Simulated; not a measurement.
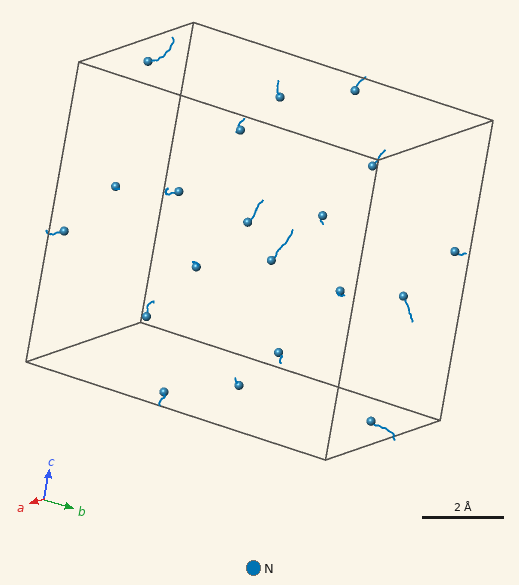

Molecular dynamics of a 16-atom cell of N (set up in P4_2/mnm), 65 fs long. Lines trace each atom's path, in the colour of its element; spheres stand at the starting positions. Seen slightly off an axis in the simulation cell.

Level of theory: DFT PBEsol, scalar-relativistic, plane waves, PAW. Run with plane-wave cutoff 420 eV; k-point mesh 2 × 2 × 2; Fermi-Dirac smearing 0.0689 eV; volume 1.02 times that of the reference cell; Langevin thermostat and barostat (NPT); set temperature 800 K; time step 1 fs; friction 0.02 per fs; target pressure 0 GPa.

Question: What do the traces tell about the motion?

Answer: In the second half of the run the atoms are, in the root-mean-square, this far from where they began (common drift taken out): N 0.40 Å. The heavy atoms stay within a fraction of a molecule's size of their starting places; so short a run doesn't tell a liquid from a solid. The mean temperature in the second half is 592 K (standard deviation 90 K). The potential energy still changes at the end, so equilibrium isn't shown. The potential energy in the second half lies on average 8.6 meV per atom above the first frame. The mean pressure there is 0.2 GPa. The volume ends +18.6 % from the start. The conserved quantity stays between −0.76 and 0.36 meV per atom of its start. A straight-line fit has a slope that amounts to −0.49 meV per atom over 65 fs (0.6 % of the mean kinetic energy), and the ripple about it is 1.8 % of the kinetic energy's fluctuation. With a drift under 2 % and a ripple under 7 %, the integration is accurate.

The run took of the order of 6 core-minutes on a shared host.
